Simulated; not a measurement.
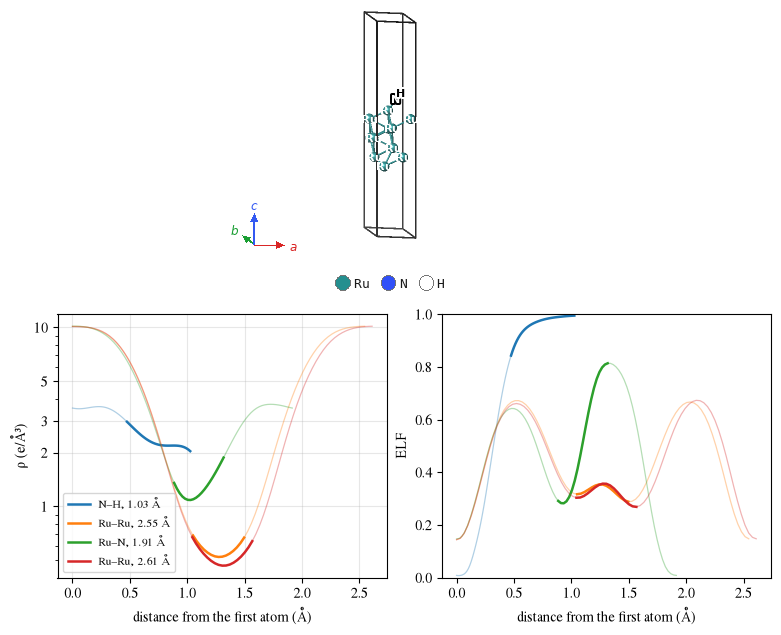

HRu$_{11}$N (slab). Valence electron density and electron localisation function along straight lines between neighbouring atoms. Thin, pale parts lie inside the atomic spheres. The structure is drawn too.

Relaxed with some atoms held in place (force components of up to 1.7 eV/Å remain on those); computed without spin polarisation.

Method: DFT PBE, scalar-relativistic, plane waves, PAW.

The density is the valence pseudo-density of a PAW calculation; it isn't the true density close to the nuclei.

The calculation's input:

```
crystal:
  lattice:
    - [4.711221656, 0.0, 0.0]
    - [-2.355610828, 4.5068683396, 0.0]
    - [0.0, 0.0, 26.4830609425]
  atoms:
    - { symbol: Ru, position: [0.2347530605, 0.1361727876, 0.3209598777] }
    - { symbol: Ru, position: [0.1286542847, 0.5906419027, 0.3454399065] }
    - { symbol: Ru, position: [0.6892221755, 0.0451110178, 0.3699199352] }
    - { symbol: Ru, position: [0.5831233997, 0.4995801328, 0.394399964] }
    - { symbol: Ru, position: [0.1436912906, 0.9540492479, 0.4188799928] }
    - { symbol: Ru, position: [0.0379198013, 0.4075941604, 0.4422884075] }
    - { symbol: Ru, position: [0.5932794394, 0.8608371496, 0.4665733775] }
    - { symbol: Ru, position: [0.4962070322, 0.3190707567, 0.4926880312] }
    - { symbol: Ru, position: [0.0565144868, 0.7685475636, 0.5167585851] }
    - { symbol: Ru, position: [0.9457921105, 0.2222710769, 0.5376165144] }
    - { symbol: Ru, position: [0.5117703666, 0.6820960497, 0.5585222636] }
    - { symbol: "N", position: [0.4677848625, 0.0422127345, 0.5962822492] }
    - { symbol: H, position: [0.5148630164, 0.0551584423, 0.6340422348] }
basis:
  ecutwfc: 420
kpoints:
  mp_grid: { grid: [7, 7, 1] }
hamiltonian:
  xc: pbe
scf:
  occupations: { method: gaussian, width: 0.1 }
output:
  forces: true
  eigenvalues: true
  write_density: true
  write_potential: true
  elf: true
  volumetric_format: npy
relax:
  adjacent_minimum: "off"
  f_tol: 0.03
  max_steps: 70
  constraints: [{ sites: [0, 1, 2, 3, 4] }]
efield:
  axis: 3
  dipole_correction: true
```

Launched as:

```sh
dft run input.yaml --threads 4 --pin off --max-ram 10240MiB --backend cpu --events-out ev --progress --plain --runs-dir out
```

The fields are those of the run's last geometry, not of the input's.

What can be read from the curves?

Answer. N–H (1.03 Å): the density is about 2.8 e/Å³ at the midpoint; the ELF climbs to about 1 towards the hydrogen, as it does in any bond to H (a covalent bond by its length).
Ru–Ru (2.55 Å): the density is about 0.52 e/Å³ at the midpoint; the ELF is about 0.35 at the midpoint.
Ru–N (1.91 Å): the density is about 1.1 e/Å³ at the midpoint; the ELF peaks at about 0.80 in the valence shell of N, 0.6 Å from its nucleus, and drops to about 0.30 between the two atoms.
Ru–Ru (2.61 Å): ρ is about 0.47 e/Å³ halfway; the ELF is about 0.35 at the midpoint.

Timing: a run of the PBE relaxation behind this (13 atoms in its input) needed 18 min of wall time on 4 threads of Arm Neoverse V2, with a peak memory of 2.2 GiB. The host was shared, so the time is rough. The program was a development build.
